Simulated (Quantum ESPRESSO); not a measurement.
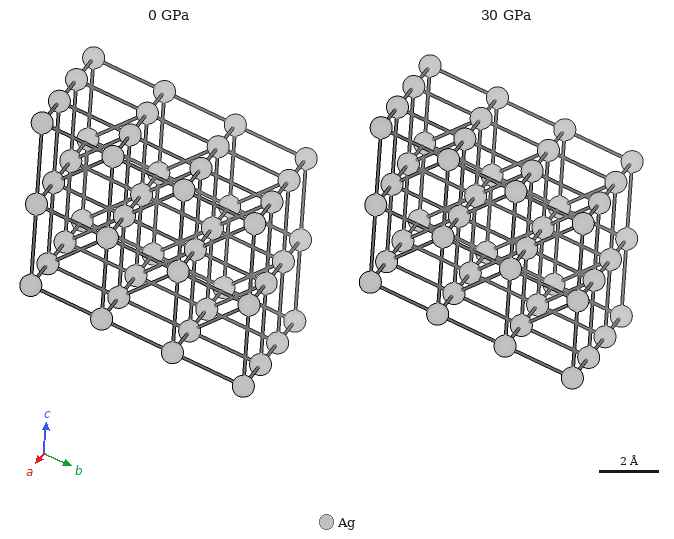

Solid Ag (set up in Im-3m), relaxed (cell and atoms) at several target pressures. The picture shows the first and the last member. Style: ball-and-stick. Shown: the cell of the calculation, repeated 3 × 3 × 2 with one cell outlined, slightly off an axis.

Computed with Quantum ESPRESSO 7.5: PBEsol, GBRV 1.5 PBEsol. Set-up: plane-wave cutoff 870.8 eV; k-point mesh 11 × 11 × 11; occupations fermi-dirac; smearing width 0.05 eV; no spin polarisation.

```
pressure (GPa)  volume (Å³/atom)  a (Å)
             0            16.551  2.781
             2                 ?      ?
             5            15.977  2.748
            10            15.509  2.721
            20            14.779  2.678
            30            14.218  2.643
```

Q: Estimate the missing row from the others, and compare with the calculation.

A: Murnaghan's form V = V₀(1 + B′P/B₀)^(−1/B′), with V₀ = 16.551 Å³ from the row at zero pressure, fits the other rows with B₀ = 129 GPa and B′ = 5.25 (largest miss 0.003 Å³). At 2 GPa it gives 16.551 × (1 + 5.25 × 2/129)^(−1/5.25) = 16.306 Å³ per atom. The calculation gives 16.305 Å³/atom (a = 2.767 Å). The estimate is 0.001 Å³/atom too high. From the first member to the last: Ag–Ag 2.781 → 2.643 Å.

The whole series:

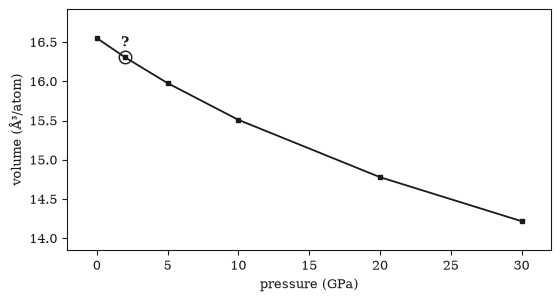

Whether another phase lies lower wasn't checked.

Cost: 6 timed runs behind this (PBEsol cell relaxation) took 36 to 42 s of wall time each (median 39 s), on 2 MPI ranks of Arm Neoverse V1. Launch command: `OMP_NUM_THREADS=1 mpirun -n 2 pw.x -nk 2 -in pw.in > pw.out`. The hosts were shared with other jobs, which can slow a run.
